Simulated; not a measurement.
# Calculations on CaSe

## 1. A change

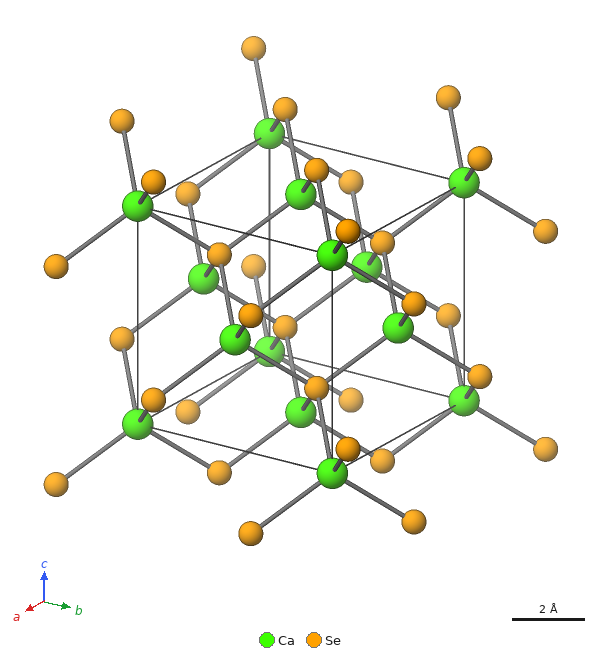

The starting point is a symmetric starting cell of CaSe. A ball-and-stick model of the conventional cell (4 times the calculation's cell), seen from a free direction. Lengths and directions refer to the drawn axes.

These are results of an electronic-structure code, DFT PBE, scalar-relativistic, plane waves, PAW, not measurements. Set-up: plane-wave cutoff 420 eV; k-point mesh 6 × 6 × 6; occupations gaussian; smearing width 0.02 eV; no spin polarisation.

The variant: The cell is strained by +3.1 % along [1 −1 −1] and +0.1 % across it (volume +3.3 %) and atoms are displaced by 0.06 Å relative to the cell: Ca 0.06 Å along [−1 1 1], Se 0.06 Å along [1 −1 −1]. No relaxation follows. The starting cell wasn't computed here and needn't be at equilibrium, so pressure and forces aren't due to the change alone.

What is the effect?

Answer. Near-neighbour distances before and after: Ca–Se 2.858 → 2.830 to 3.070 Å. The space group (tolerance 0.01 Å) goes from F-43m (No. 216) to R3m (No. 160). The pressure is −0.8 GPa (not all of it need come from the change, since the unchanged cell can be under pressure at this level too). The principal stresses (compression positive) are −2.6 GPa along [1 −1 −1] and 0.1 GPa across it. The largest forces, 0.42 eV/Å, act on Ca and Se; on the Ca atom it points along [1 −1 −1]. The forces point straight back along the displacements (cosine −1.00).

The changed structure in the same view:

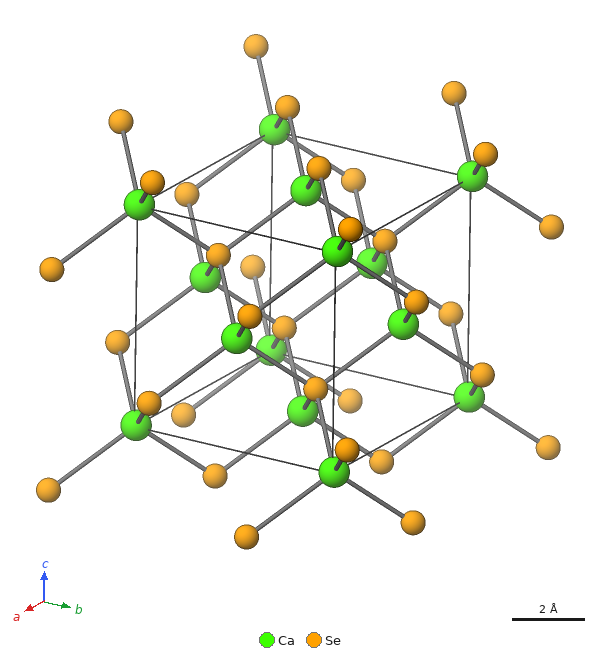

## 2. A change

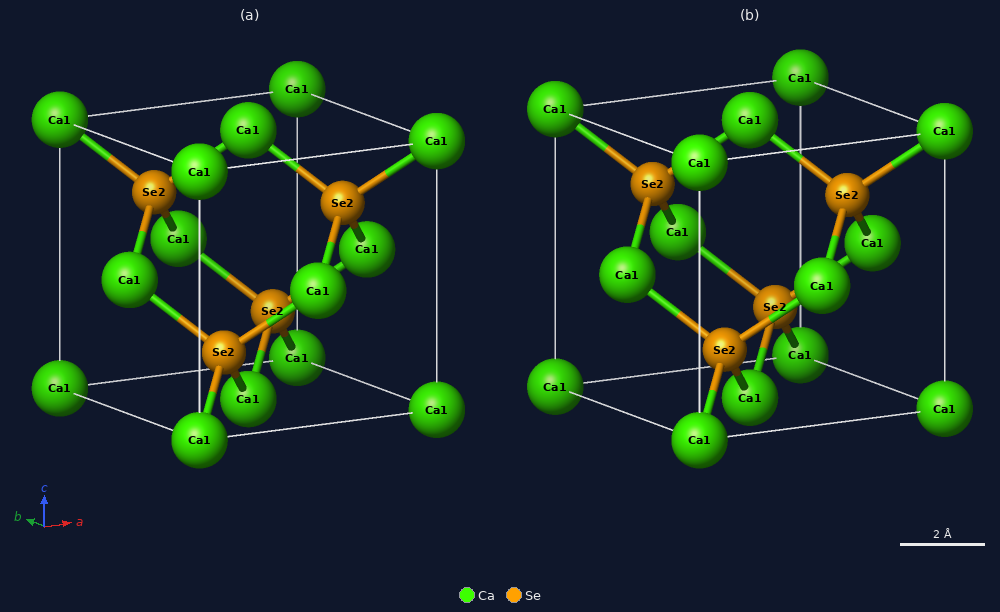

Left: a symmetric starting cell of CaSe. Right: the same structure after one change, at the same scale. Style: ball-and-stick. Shown: the conventional cell (4 times the calculation's cell), from a free direction. Lengths and directions refer to the drawn axes.

Theory: DFT PBE, scalar-relativistic, plane waves, PAW. (plane-wave cutoff 420 eV; k-point mesh 6 × 6 × 6; occupations gaussian; smearing width 0.02 eV; no spin polarisation)

What distinguishes the right structure from the left one?

Answer. All lengths are scaled by +3.3 % (volume +10.2 %), the atoms keeping their fractional coordinates. No relaxation follows. The starting cell wasn't computed here and needn't be at equilibrium, so pressure and forces aren't due to the change alone.

How do the computed properties respond?

Answer. The pressure is −2.7 GPa (not all of it need come from the change, since the unchanged cell can be under pressure at this level too). All forces vanish by symmetry. Some distances before and after: Ca–Se 2.858 → 2.952 Å. The space group stays F-43m (No. 216).

## 3. Distortion

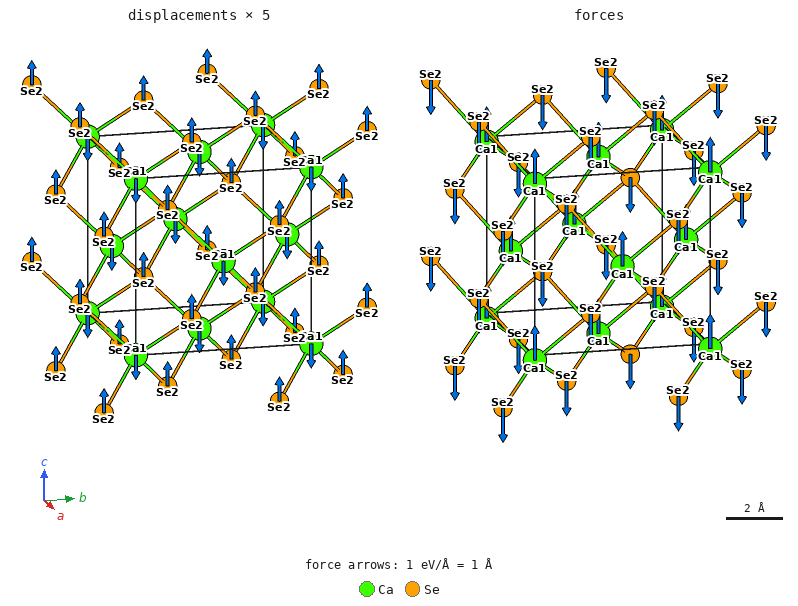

Left: a symmetric starting cell of CaSe, with blue arrows for the displacements applied to it. Right: the displaced structure with the computed forces. Style: ball-and-stick. Shown: the conventional cell (4 times the calculation's cell), slightly off an axis. Lengths and directions refer to the drawn axes.

All numbers below come from DFT PBE, scalar-relativistic, plane waves, PAW. Set-up: plane-wave cutoff 420 eV; k-point mesh 6 × 6 × 6; occupations gaussian; smearing width 0.02 eV; no spin polarisation.

> How do the forces relate to the distortion?

Atoms are displaced by 0.19 Å: Ca1 0.19 Å along −c, Se2 0.19 Å along +c. No relaxation follows. The starting cell wasn't computed here and needn't be at equilibrium, so pressure and forces aren't due to the change alone. The pressure is 1.3 GPa (not all of it need come from the change, since the unchanged cell can be under pressure at this level too). The principal stresses (compression positive) are 6.6 GPa along [1 −1 0], −0.2 GPa along c, −2.5 GPa along [1 1 0]. The largest forces, 1.3 eV/Å, act on Ca1 and Se2; on Ca1 it points along +c. The forces point straight back along the displacements (cosine −1.00). Near-neighbour distances before and after: Ca–Se 2.858 → 2.659 to 3.090 Å. The space group (tolerance 0.01 Å) goes from F-43m (No. 216) to Imm2 (No. 44).

Time and hardware: 3 timed runs behind this (PBE single point; inputs of 2 atoms) took 4.4 to 9.5 s of wall time each, on one thread (processor not recorded). Launch command: `dft run input.yaml --threads 1 --pin off --max-ram 1331MiB --backend cpu --events-out ev --progress --plain --runs-dir out`. The program was a development build.
